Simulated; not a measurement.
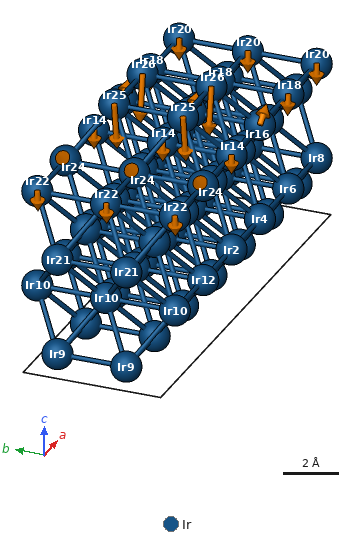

This is a constrained relaxation of a slab of composition Ir (cut from the Fm-3m phase). The starting structure is drawn; orange arrows show the displacements, 10 times their true length.

The picture is a ball-and-stick view of the 1 × 2 repeat of the cell, outlined in the plane, without the vacuum (origin shifted), seen from a free direction.

Case: stripe over 2 of 6 cells, two steps. 12 atoms are held fixed.

The calculation used DFT PBEsol, scalar-relativistic, plane waves, PAW.

Input file:
```yaml
crystal:
  lattice:
    - [16.2504120812, 0.0, 0.0]
    - [0.0, 2.7084020135, 0.0]
    - [0.0, 0.0, 19.6605177198]
  atoms:
    - { symbol: Ir, position: [0.0, 0.0, 0.0762950407] }
    - { symbol: Ir, position: [0.0833333333, 0.5, 0.1737049593] }
    - { symbol: Ir, position: [0.1666666667, 0.0, 0.0762950407] }
    - { symbol: Ir, position: [0.25, 0.5, 0.1737049593] }
    - { symbol: Ir, position: [0.3333333333, 0.0, 0.0762950407] }
    - { symbol: Ir, position: [0.4166666667, 0.5, 0.1737049593] }
    - { symbol: Ir, position: [0.5, 0.0, 0.0762950407] }
    - { symbol: Ir, position: [0.5833333333, 0.5, 0.1737049593] }
    - { symbol: Ir, position: [0.6666666667, 0.0, 0.0762950407] }
    - { symbol: Ir, position: [0.75, 0.5, 0.1737049593] }
    - { symbol: Ir, position: [0.8333333333, 0.0, 0.0762950407] }
    - { symbol: Ir, position: [0.9166666667, 0.5, 0.1737049593] }
    - { symbol: Ir, position: [0.0, 0.0, 0.2711148778] }
    - { symbol: Ir, position: [0.0833333333, 0.5, 0.3685247964] }
    - { symbol: Ir, position: [0.1666666667, 0.0, 0.2711148778] }
    - { symbol: Ir, position: [0.25, 0.5, 0.3685247964] }
    - { symbol: Ir, position: [0.3333333333, 0.0, 0.2711148778] }
    - { symbol: Ir, position: [0.4166666667, 0.5, 0.3685247964] }
    - { symbol: Ir, position: [0.5, 0.0, 0.2711148778] }
    - { symbol: Ir, position: [0.5833333333, 0.5, 0.3685247964] }
    - { symbol: Ir, position: [0.6666666667, 0.0, 0.2711148778] }
    - { symbol: Ir, position: [0.75, 0.5, 0.3685247964] }
    - { symbol: Ir, position: [0.8333333333, 0.0, 0.2711148778] }
    - { symbol: Ir, position: [0.9166666667, 0.5, 0.3685247964] }
    - { symbol: Ir, position: [0.0, 0.0, 0.465934715] }
    - { symbol: Ir, position: [0.1666666667, 0.0, 0.465934715] }
basis:
  ecutwfc: 420
kpoints:
  mp_grid: { grid: [2, 12, 1] }
hamiltonian:
  xc: pbesol
scf:
  occupations: { method: gaussian, width: 0.1 }
output:
  forces: true
  eigenvalues: true
  populations: true
relax:
  adjacent_minimum: "off"
  f_tol: 0.02
  max_steps: 45
  constraints: [{ sites: [0, 1, 2, 3, 4, 5, 6, 7, 8, 9, 10, 11] }]
efield:
  axis: 3
  dipole_correction: true
  ramp_width: 0.04
```

Command:
```bash
dft run input.yaml --threads 4 --pin off --max-ram 11264MiB --backend cpu --events-out ev --progress --plain --runs-dir out
```

> Describe the change and its energy.

The energy falls by 0.568 eV per cell of the calculation in 6 geometry steps. Largest force component left free by the constraints: 1.7 eV/Å at the start, 0.0026 eV/Å at the end. The largest moves, 0.20 Å, are those of Ir25 and Ir26. Ir26 goes at 8° to the normal (−c side). The lattice vectors keep their values. Among the contacts that change: Ir16–Ir26 2.708 → 2.589 Å, Ir14–Ir25 2.708 → 2.614 Å, Ir16–Ir18 2.708 → 2.638 Å, Ir13–Ir24 2.708 → 2.776 Å. The run took 16 min on 4 threads of AMD EPYC 7R43 64-Core Processor (Zen 3) (shared host), peak memory 5.2 GiB.
